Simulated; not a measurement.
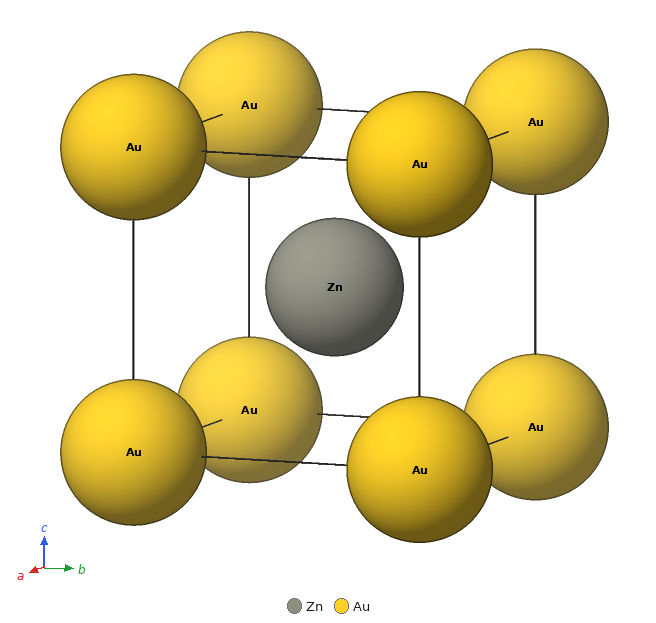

Crystal structure, spheres-only style, seen slightly off an axis. The parallelepiped is the conventional unit cell.

ZnAu, caesium chloride (CsCl, B2) type, space group Pm-3m (No. 221), a = 3.187 Å, b = 3.187 Å, c = 3.187 Å, α = 90.00°, β = 90.00°, γ = 90.00°. Provenance: a structure as deposited in the Crystallography Open Database. Earlier steps of the study, as a rule a relaxation of our own, may have changed the cell and positions, so they can lie some per cent off the listed ones. It went into a calculation with the program.

This one geometry was computed with an electronic-structure code (DFT, plane waves, PAW) at four levels of theory: PBEsol, PBE, PBE with spin-orbit coupling and r2SCAN.

### Which level gives the highest pressure at this volume, and what does that say about its equilibrium volume?

Highest: PBE (0.0 GPa), which points to the largest equilibrium volume. Lowest, with the smallest volume: PBEsol (-6.8 GPa). Levels within 0.5 GPa of each other can't be told apart.

### How does the band gap change with the level of theory?

All levels give a metal.

### Collect the results in a table.

| level | cutoff (eV) | k-mesh of the run's cell | gap (eV) | pressure (GPa) |
| --- | --- | --- | --- | --- |
| PBEsol | 420 | 14×14×14 | metal | -6.8 |
| PBE | 420 | 14×14×14 | metal | 0.0 |
| PBE with spin-orbit coupling | 420 | 14×14×14 | metal | -0.8 |
| r2SCAN | 500 | 14×14×14 | metal | -4.4 |

Gaps are taken on the k-mesh, the band path or extra points of each run.

Wall times with 2 atoms in the input: PBEsol single point, 19 s; PBE single point, 25 s; r2SCAN single point, 29 s; PBE single point with spin-orbit coupling, 38 s. They ran on one thread of Arm Neoverse V1 or Arm Neoverse V2. The times give a sense of scale, and aren't a controlled comparison. The hosts were shared, so the times are rough. The program was a development build.
